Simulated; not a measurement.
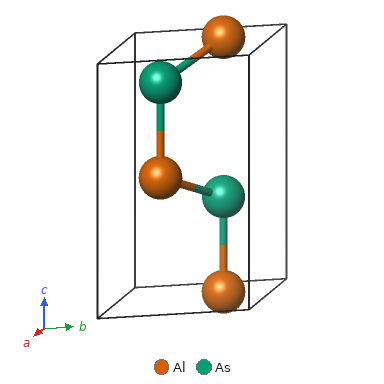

System: AlAs, space group P6_3mc (No. 186). The picture shows the conventional cell.

The given structure:
```yaml
crystal:
  lattice:
    - [3.87361, 0.00000, 0.00000]
    - [-1.93681, 3.35465, 0.00000]
    - [0.00000, 0.00000, 6.37980]
  atoms:
    - { symbol: Al, position: [0.33333, 0.66667, 0.00112] }
    - { symbol: Al, position: [0.66667, 0.33333, 0.50112] }
    - { symbol: As, position: [0.33333, 0.66667, 0.37488] }
    - { symbol: As, position: [0.66667, 0.33333, 0.87488] }
```

Calculation: harmonic phonon frequencies at the zone centre with atoms at rest in the given cell, without the long-range term of polar modes, the three translations left out, imaginary frequencies are negative; plane waves with PAW datasets, Γ-centred k mesh. Level: PBE, no spin polarisation.

wave cutoff 420 eV; k mesh 12×12×4; occupations fixed; pressure 11 GPa; phonon method linear response.

Predict the zone-centre optical phonon frequencies (the three acoustic modes are left out).

No frequency is imaginary, so the structure is stable to these displacements (zone-boundary modes weren't tested here). The highest mode lies at 404.7 cm⁻¹ (without the field of polar modes). The optical modes lie at 51.2 (×2), 226.3, 391.8 (×2), 395.0, 396.6 (×2), 404.7 cm⁻¹.

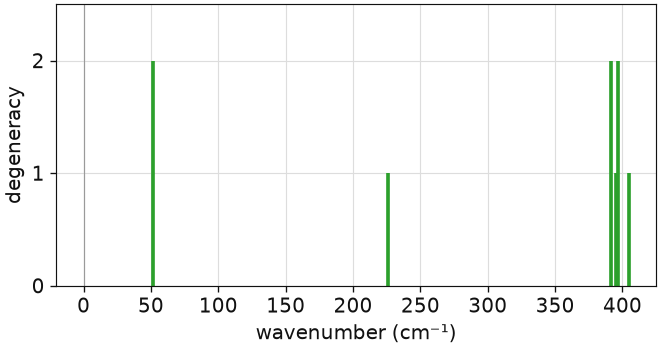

Caveats: response not fully shown to be converged on the k mesh.

Timing: the PBE phonon run behind this took 6.1 min (wall time) on one thread of Arm Neoverse V1, with a peak memory of 1.5 GiB. The command was `dft run input.yaml --threads 1 --pin off --max-ram 3072MiB --backend cpu --events-out ev --progress --plain --runs-dir out`. The host was shared, and the program was a development build.
